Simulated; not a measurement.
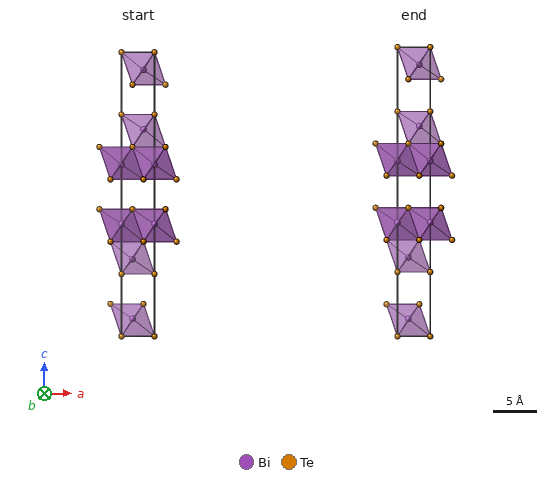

The structure of solid Bi$_{2}$Te$_{3}$ (set up in R-3m) before (left) and after (right) a relaxation, at one scale.

The picture is a polyhedral view of the conventional cell (3 times the calculation's cell), seen along the b axis. Lengths and directions refer to the drawn axes.

Case: volume × 1.06, shape and atoms relaxed.

Computed with an electronic-structure code, DFT PBE, scalar-relativistic, plane waves, PAW.

The input:
```yaml
crystal:
  lattice:
    - [2.2457162386, 1.2965648749, 11.1402319041]
    - [-2.2457162386, 1.2965648749, 11.1402319041]
    - [0.0, -2.5931297498, 11.1402319041]
  atoms:
    - { symbol: Bi, position: [0.3955541007, 0.3955541007, 0.3955541007] }
    - { symbol: Bi, position: [0.6044458993, 0.6044458993, 0.6044458993] }
    - { symbol: Te, position: [0.0, 0.0, 0.0] }
    - { symbol: Te, position: [0.2192602042, 0.2192602042, 0.2192602042] }
    - { symbol: Te, position: [0.7807397958, 0.7807397958, 0.7807397958] }
basis:
  ecutwfc: 420
kpoints:
  mp_grid: { grid: [12, 12, 12] }
hamiltonian:
  xc: pbe
scf:
  occupations: { method: gaussian, width: 0.02 }
output:
  forces: true
  stress: true
  eigenvalues: true
relax:
  adjacent_minimum: "off"
  f_tol: 0.01
  max_steps: 30
  cell: { stress_tol: 0.1, fix: [volume] }
```

Launched with:
```bash
dft run input.yaml --threads 2 --pin off --max-ram 5120MiB --backend cpu --events-out ev --progress --plain --runs-dir out
```

Q: What changed between the two?

A: The run was cut off at its time limit before it had confirmed the relaxation, so the last structure need not be the relaxed one. The largest moves relative to the cell, 0.11 Å, are those of Te4 and Te5. Te5 goes along −c. Largest moves by element: Te 0.11 Å, Bi 0.06 Å. The drawn cell changes at constant volume: a = b 4.491 → 4.452 Å (−0.9 %), c 33.421 → 34.022 Å (+1.8 %). Among the contacts that change: Bi1–Te3 3.324 → 3.293 Å, Bi1–Te5 3.119 → 3.090 Å. The space group stays R-3m (No. 166). Over 3 geometry steps the energy falls by 3.8 meV per atom. Largest force component: 0.2 eV/Å at the start, 0.016 eV/Å at the end. The pressure goes from −1.30 to −0.28 GPa.
